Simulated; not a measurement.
System: SiO$_{2}$.

```xyz
18
Lattice="7.4206 0.0000 0.0000 -3.7103 6.4264 0.0000 0.0000 0.0000 7.1933" Properties=species:S:1:pos:R:3 pbc="T T T"
Si    1.1021    4.9207    2.9972
Si    2.6082    1.5058    6.5939
Si    0.0000    3.0116    5.3950
Si    4.8125    1.5058    4.1961
Si    3.7103    3.4148    1.7983
Si   -1.1022    4.9207    0.5994
O     3.1255    2.4798    0.5994
O    -2.5111    4.3493    1.1989
O     4.2952    2.4798    2.9972
O     2.5111    4.3493    2.3978
O     1.1992    2.0772    5.9944
O     3.7103    1.4668    5.3950
O    -0.5849    3.9467    6.5939
O     2.3985    0.0000    0.0000
O    -1.1992    2.0772    4.7956
O     0.0000    4.9596    1.7983
O     0.5848    3.9467    4.1961
O     5.0221    0.0000    3.5967
```

Space group P6₅22; a structure from a database of computed crystals, not necessarily the ambient phase; changed on purpose from its base cell (volume × 1.06, shape and atoms relaxed); computed pressure about −7 GPa in this cell.

Theory: DFT r2SCAN, scalar-relativistic, plane waves, PAW.

What can the converged valence pseudo-density and electron localisation function tell about the bonding?

Si–O (1.63 Å): ρ at the midpoint is about 1.2 e/Å³; the ELF peaks at about 0.85 between the atoms; a shared but strongly polarised pair.

Does the calculation give a band gap?

It is gapped, with a Kohn–Sham gap of 6.2 eV at the computed k-points, an upper bound to the gap of this method.

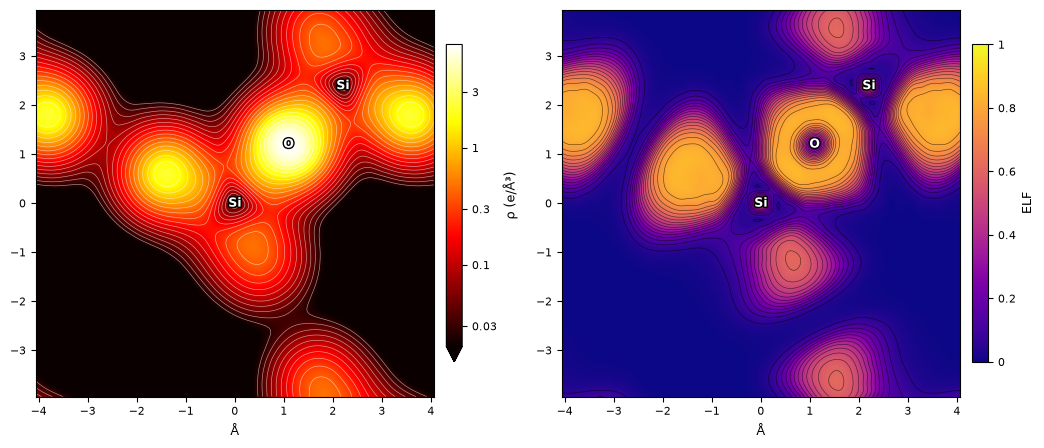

Computed valence pseudo-density and electron localisation function on the (100) plane of the conventional cell, in this order. Atoms just off the plane (O, 0.6 Å away) can leave unmarked features too.

Core electrons are frozen (PAW), and the valence fields are smoothed inside the atomic spheres.

Time and hardware: the r2SCAN fixed-volume relaxation behind this (18 atoms in its input) needed 81 s on 4 threads of virtual AMD Turin (Zen 5), with a peak memory of 1.7 GiB. The command was `dft run input.yaml --threads 4 --pin off --max-ram 10240MiB --backend cpu --events-out ev --progress --plain --runs-dir out`. The host was shared, so the time is rough. The program was a development build.
